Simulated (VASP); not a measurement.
# A series of single points on TmSb

System: TmSb (2 atoms in the cell).
Method: Kohn-Sham DFT of a periodic cell, PBE, VASP PAW PBE potentials, recommended, spin-polarised (VASP 6.6.1).

The 7 runs differ only in the geometry, by an even scaling of the cell at fixed fractional positions. The structure derives from an entry of the Crystallography Open Database.

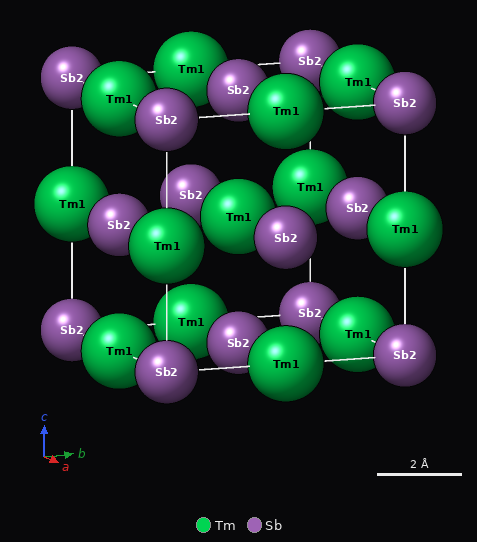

Figure 1. The structure of run 4 (spheres-only view of the cell 4 times as large as that of the calculation, set on its symmetry axes, seen slightly off an axis; atoms are numbered from 1 in the order of the input).

### INCAR of run 4
```
SYSTEM = TmSb
ALGO = Normal
EDIFF = 1E-7
ENCUT = 520
GGA = PE
ISIF = 2
ISMEAR = -1
ISPIN = 2
LASPH = .TRUE.
LCHARG = .FALSE.
LMAXMIX = 6
LORBIT = 11
LREAL = .FALSE.
LWAVE = .FALSE.
MAGMOM = 2 0
NBANDS = 25
NELM = 150
PREC = Accurate
SIGMA = 0.05
```

### KPOINTS of run 4
```
k-points
0
G
  8 8 8
  0 0 0
```

### POSCAR of run 4
```
TmSb
1.0
    0.0000000000      3.0527000000      3.0527000000
    3.0527000000      0.0000000000      3.0527000000
    3.0527000000      3.0527000000      0.0000000000
Tm Sb
1 1
Direct
    0.5000000000      0.5000000000      0.5000000000
    0.0000000000      0.0000000000      0.0000000000
```

Command:
```bash
cat potpaw_PBE.64/Tm/POTCAR potpaw_PBE.64/Sb/POTCAR > POTCAR
mpirun -np 1 vasp_std > vasp.out
```

Lattice vectors (Å) and fractional positions of run 4:
```
   0.000000    3.052700    3.052700
   3.052700    0.000000    3.052700
   3.052700    3.052700    0.000000
Tm  0.500000  0.500000  0.500000
Sb  0.000000  0.000000  0.000000
```

Run 3 has the same physical settings and fractional positions; its lattice vectors (Å) are:
```
   0.000000    3.032211    3.032211
   3.032211    0.000000    3.032211
   3.032211    3.032211    0.000000
```

### Results, with one run withheld

```csv
run,volume per atom (Å³),"free energy per atom, from the lowest run given (meV)",pressure (GPa)
1,26.741,78.01,7.58
2,27.310,53.75,6.18
3,27.879,?,?
4,28.448,20.01,3.47
5,29.017,9.64,2.33
6,29.586,3.10,1.23
7,30.155,0.00,0.36
```

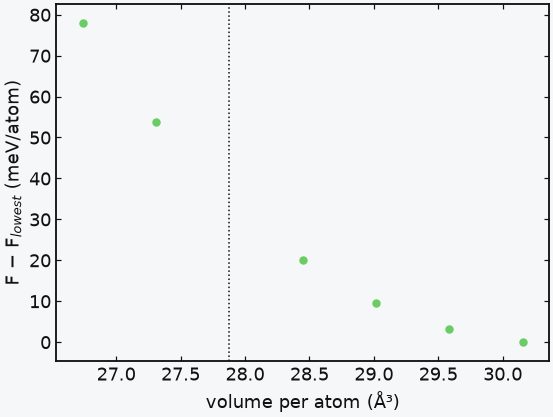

Figure 2. Free energy per atom of the runs given; the dotted line marks run 3.

Fit the runs given and predict run 3.

A cubic polynomial in V^(−2/3) (the Birch–Murnaghan form), fitted to the 6 runs given, misses them by at most 0.01 meV per atom. With x = V^(−2/3) − 0.10718 Å⁻², it reads F = 18.917 + 8426.6 x + 9.2231e+05 x² + 1.1559e+05 x³ (meV per atom). At run 3 it gives 34.57 meV per atom, and the run itself gives 34.58. The slope of the fit gives a pressure −dF/dV of 4.73 GPa there, and the run prints 4.69 GPa. The fit has no minimum inside this range.

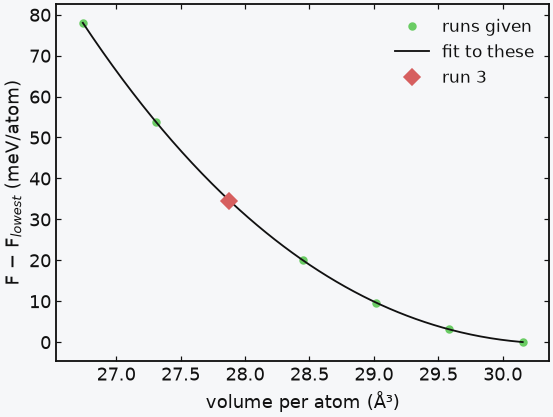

Figure 3. The fit and the withheld run.

### OSZICAR and lines of OUTCAR (run 3)
```
N       E                     dE             d eps       ncg     rms          rms(c)
DAV:   1     0.168322445193E+03    0.16832E+03   -0.92796E+03  4231   0.621E+03
DAV:   2     0.188181444281E+02   -0.14950E+03   -0.14066E+03  4076   0.674E+02
DAV:   3    -0.515549059767E+01   -0.23974E+02   -0.23434E+02  3986   0.121E+02
DAV:   4    -0.939003813179E+01   -0.42345E+01   -0.41728E+01  5403   0.430E+01
DAV:   5    -0.100578331069E+02   -0.66779E+00   -0.64491E+00  4820   0.154E+01    0.299E+01
DAV:   6    -0.147564741584E+02   -0.46986E+01   -0.94539E+00  3889   0.145E+02    0.495E+01
DAV:   7    -0.979123143593E+01    0.49652E+01   -0.88937E+00  3834   0.689E+01    0.204E+01
[...]
DAV:  20    -0.996668363462E+01    0.71460E-05   -0.11115E-05  5402   0.547E-02    0.141E+00
DAV:  21    -0.996671671768E+01   -0.33083E-04   -0.55235E-05  4444   0.238E-01    0.250E-01
DAV:  22    -0.996671047548E+01    0.62422E-05   -0.96534E-06  4981   0.153E-01    0.264E-01
DAV:  23    -0.996668962022E+01    0.20855E-04   -0.29783E-05  4173   0.234E-01    0.997E-02
DAV:  24    -0.996668615559E+01    0.34646E-05   -0.90600E-06  5185   0.168E-01    0.477E-02
DAV:  25    -0.996668785620E+01   -0.17006E-05   -0.72670E-06  4808   0.113E-01    0.948E-02
DAV:  26    -0.996668816657E+01   -0.31036E-06   -0.55753E-07  4204   0.143E-02    0.553E-02
DAV:  27    -0.996668801808E+01    0.14848E-06   -0.50123E-07  2974   0.323E-02    0.128E-02
DAV:  28    -0.996668801448E+01    0.36007E-08   -0.39293E-08  1784   0.830E-03
   1 F= -.99666880E+01 E0= -.99378342E+01  d E =-.577077E-01  mag=     1.5097
[... from OUTCAR:]
  free energy    TOTEN  =        -9.96668801 eV
  energy without entropy =       -9.90898033  energy(sigma->0) =       -9.93783417
 E-fermi :   4.3733     XC(G=0): -10.2242     alpha+bet :-11.1421
  free  energy   TOTEN  =        -9.9666880145 eV
  energy  without entropy=       -9.9089803344  energy(sigma->0) =       -9.93783417
```

Wall-clock times with 2 atoms in the input: PBE single point, 2.1 min; PBE equation of state (6 runs), 2.5 to 4.4 min each. They ran on one MPI rank of Intel Xeon Platinum 8488C (Sapphire Rapids). This isn't a like-for-like benchmark. The hosts were shared with other jobs.
